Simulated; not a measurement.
## Electronic structure of Al3Ni2 in real space

Input

```
crystal:
  lattice:
    - [4.1640243622, 0.0, 0.0]
    - [-2.0820121811, 3.6061508797, 0.0]
    - [0.0, 0.0, 5.0525268951]
  atoms:
    - { symbol: Al, position: [0.0, 0.0, 0.0] }
    - { symbol: Al, position: [0.3333333333, 0.6666666667, 0.6488191897] }
    - { symbol: Al, position: [0.6666666667, 0.3333333333, 0.3511808103] }
    - { symbol: Ni, position: [0.3333333333, 0.6666666667, 0.1457900114] }
    - { symbol: Ni, position: [0.6666666667, 0.3333333333, 0.8542099886] }
basis:
  ecutwfc: 420
kpoints:
  mp_grid: { grid: [12, 12, 8] }
hamiltonian:
  xc: pbe
scf:
  occupations: { method: gaussian, width: 0.1 }
output:
  forces: true
  stress: true
  eigenvalues: true
  write_density: true
  write_potential: true
  elf: true
  volumetric_format: npy
relax:
  adjacent_minimum: "off"
  f_tol: 0.008
  max_steps: 40
```

Run with:

```sh
dft run input.yaml --threads 1 --pin off --max-ram 2560MiB --backend cpu --events-out ev --progress --plain --runs-dir out
```

Below, planes, directions and counts refer to the conventional cell (a = 4.16 Å, b = 4.16 Å, c = 5.05 Å, α = 90.00°, β = 90.00°, γ = 120.00°).

The fields are those of the relaxed geometry.

Space group P-3m1; a structure from a database of computed crystals, not necessarily the ambient phase; changed on purpose from its base cell (equal strain along all axes, cell held, atoms relaxed: +3.0 %); computed pressure about −10 GPa in this cell; computed without spin polarisation.

Level of theory: DFT PBE, scalar-relativistic, plane waves, PAW.

In a PAW calculation such maps are meaningful between the atoms, not at the nuclei.

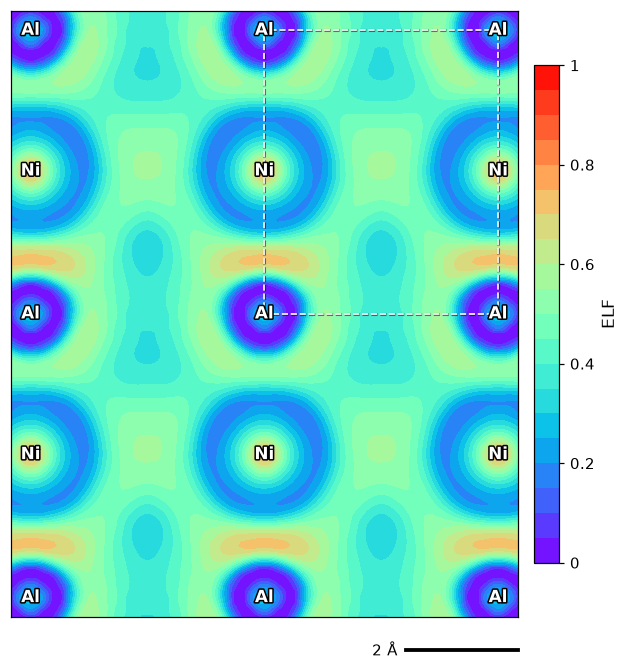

Figure 1. ELF on the (100) plane of the conventional cell.

> Describe what can be read from this map.

- The section cuts through Al and Ni sites.
- Al–Ni (2.51 Å): the ELF is about 0.40 at the midpoint.
- Al–Ni (2.55 Å): the ELF is about 0.50 at the midpoint.
- The features right at Ni lie inside the PAW spheres, where the map follows smoothed inner orbitals and isn't to be read closely.

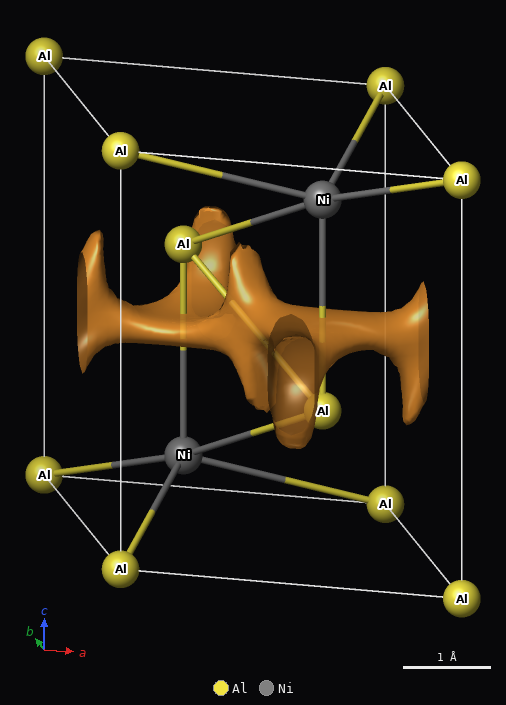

Figure 2. Isosurface of the electron localisation function at 0.65 (orange), seen slightly off an axis. Core shells and regions of very low density are left out. Sticks mark near contacts.

> Describe the localisation domains.

The ELF exceeds this value in sheets that run through the cell in two directions, counted in one cell of 5 atoms. Regions shared between cells count once.


 Ni–Ni (2.82 Å): the ELF is about 0.30 at the midpoint.

> Does the calculation give a band gap?

It has no gap at the Fermi level in this calculation.

Timing: the PBE relaxation behind this (5 atoms in its input) took 26 s of wall time on one thread of Intel Xeon 6975P-C (Granite Rapids), with a peak memory of 0.53 GiB. The host was shared, so the time is rough. The program was a development build.
